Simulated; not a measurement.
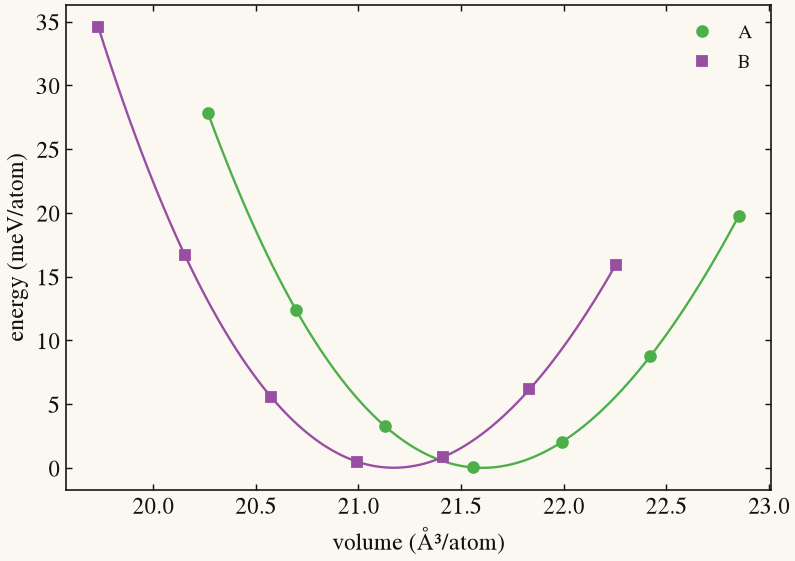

The figure compares two calculations of the energy against volume, each curve from its own zero. The first is for ZrS₃, space group P2_1/m (No. 11).

The cell holds 8 atoms.

Method: plane-wave DFT, no spin polarisation; energies at scaled volumes of the given cell, shape and fractions fixed, counted from the fit's minimum, third-order Birch-Murnaghan fit. Level: r2SCAN.

- k mesh: 5×7×3
- occupations: Fermi–Dirac
- smearing width: 0.05 eV
- potentials: built-in PAW
- wave cutoff: 500 eV
- density cutoff: 2000 eV

In the second, Zr is replaced by Hf on all its sites, which gives HfS₃ in the same structure.

Q: Which of A and B is the second calculation, and what did the change do?

A: B. The equilibrium volume falls from 21.60 to 21.17 Å³/atom (−2.0 %) and the bulk modulus rises from 96.6 to 100.5 GPa (+4.0 %).

For both, limits of the calculation: the atomic fractions, and in a volume scan the shape, are frozen while scaling, which makes layered, chain and framework solids too stiff.

V0 and the bulk modulus come from third-order Birch–Murnaghan fits.

Of two timed runs behind this (r2SCAN equation of state; inputs of 8 atoms), the shorter took 69 s of wall time and the longer 87 s, on 4 threads of Arm Neoverse V1. The hosts were shared, and the program was a development build.
